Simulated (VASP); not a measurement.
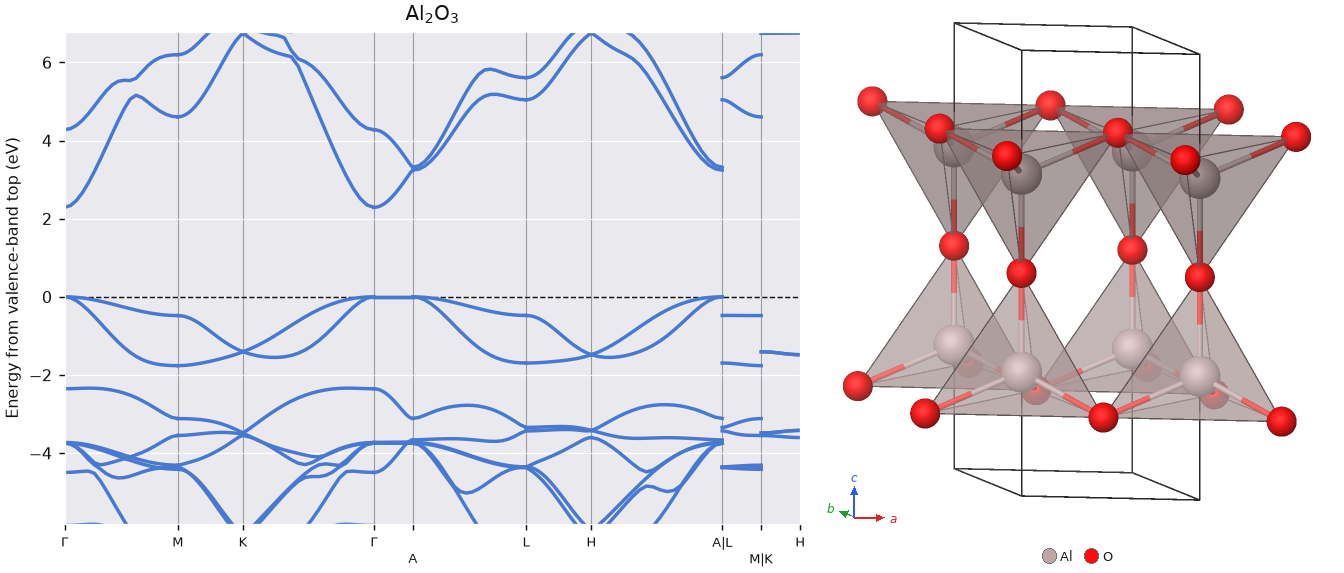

Band structure, beside the structure. Energies are counted from the top of the valence band.

The material is Al₂O₃, space group P-3m1 (No. 164), 5 atoms in the cell; a = 3.017 Å, c = 7.575 Å (hexagonal axes).

VASP 6.6.1; PBE, VASP PAW PBE potentials, release 54 (Al, O), no spin polarisation, no spin-orbit coupling, 7×7×3 k mesh, 900 eV cutoff, Fermi-Dirac smearing of 0.05 eV.

**Metal, semiconductor or insulator, and what is the gap?**

The material is gapped. The gap along this path is 2.29 eV and direct: both edges lie at Γ.

**How many bands meet at the valence-band top?**

Two bands meet at the valence-band top at Γ: it is doubly degenerate (spin aside).

**How much do the top valence band and the lowest conduction band disperse along the path?**

The top valence band spans 1.5 eV and the lowest conduction band 4.5 eV.

**What are the direct gaps at L, Γ and M?**

The direct gaps are 5.52 eV at L, 2.29 eV at Γ and 5.08 eV at M.

LDA, GGA and most meta-GGA functionals understate gaps. The usual form of Al2O3 is corundum.

The PBE band structure behind this (5 atoms in its input) took 2.9 min of wall time on one MPI rank of Intel Xeon 6975P-C (Granite Rapids). The command was `mpirun -np 1 vasp_std > vasp.out`. The host was shared with other jobs.
